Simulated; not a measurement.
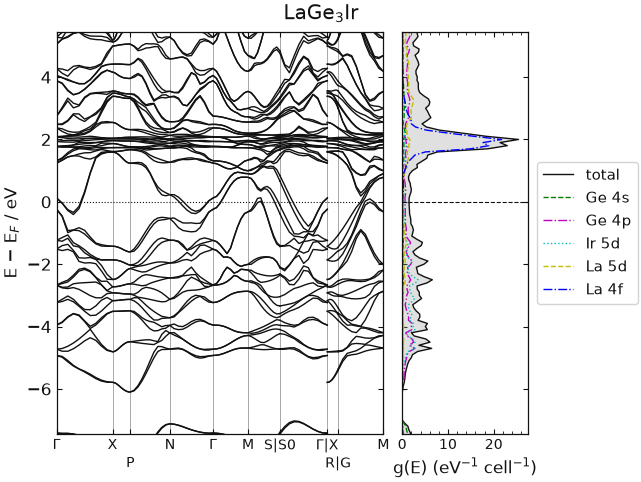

Band structure and density of states. Energies are counted from the Fermi level. The partial curves are projected on Löwdin-orthogonalised atomic shells.

This input was run:

```
crystal:
  lattice:
    - [-2.2377654686, 2.2377654686, 5.0822136243]
    - [2.2377654686, -2.2377654686, 5.0822136243]
    - [2.2377654686, 2.2377654686, -5.0822136243]
  atoms:
    - { symbol: Ge, position: [0.3425241469, 0.8425241469, 0.5] }
    - { symbol: Ge, position: [0.8425241469, 0.3425241469, 0.5] }
    - { symbol: Ge, position: [0.00055788, 0.00055788, 0.0] }
    - { symbol: Ir, position: [0.2385809039, 0.2385809039, 0.0] }
    - { symbol: La, position: [0.5788504121, 0.5788504121, 0.0] }
basis:
  ecutwfc: 420
  ecutrho_ratio: 4
kpoints:
  mp_grid: { grid: [10, 10, 10] }
  band_path:
    path:
      - [[0.0, 0.0, 0.0], [0.0, 0.0, 0.5], [0.25, 0.25, 0.25], [0.0, 0.5, 0.0], [0.0, 0.0, 0.0], [0.5, 0.5, -0.5], [0.29846892, 0.70153108, -0.29846892]]
      - [[-0.29846892, 0.29846892, 0.29846892], [0.0, 0.0, 0.0]]
      - [[0.0, 0.0, 0.5], [-0.09693783, 0.09693783, 0.5]]
      - [[0.5, 0.5, -0.09693783], [0.5, 0.5, -0.5]]
    npoints: 10
hamiltonian:
  xc: pbe
scf:
  occupations: { method: gaussian, width: 0.05 }
  n_extra_bands: 40
output:
  forces: true
  stress: true
  eigenvalues: true
  populations: true
  hubbard: { sites: [{ species: La, l: f }] }
  dos: { projected: true, de: 0.02, nscf_kmesh: { grid: [15, 15, 15] } }
  bader: false
  write_density: true
  write_potential: true
  elf: true
  volumetric_format: npy
magnetization:
  noncollinear: true
  spin_orbit: true
checkpoint:
  read: start.run
  write: ck
  compress: false
  write_wavefunctions: false
  write_every: 100000
```

Launched with:
```bash
dft run input.yaml --threads 4 --pin off --max-ram 7168MiB --backend cpu --events-out ev --progress --plain --runs-dir out
```

Metal, semiconductor or insulator?

Answer. A metal: bands cross the Fermi level along this path.

Where is the centre of the Ir 5d band?

Answer. Over the range shown, the centre of the Ir 5d weight lies 2.2 eV below the Fermi level, and about 80 % of the shell is filled.

Which levels at X lie nearest to the Fermi level?

Answer. At X the nearest levels lie 1.42 eV below and 1.59 eV above the Fermi level.

Which states dominate at the Fermi level?

Answer. By projected weight, the states within 0.3 eV of the Fermi level are Ge 4p (45 %), Ir 5d (25 %) and La 5d (15 %).

The calculation behind this (5 atoms in its input, 2 SCF iterations) took 5.9 min of wall time on 4 threads of Arm Neoverse V2, with a peak memory of 3.8 GiB. The host was shared, and the program was a development build.
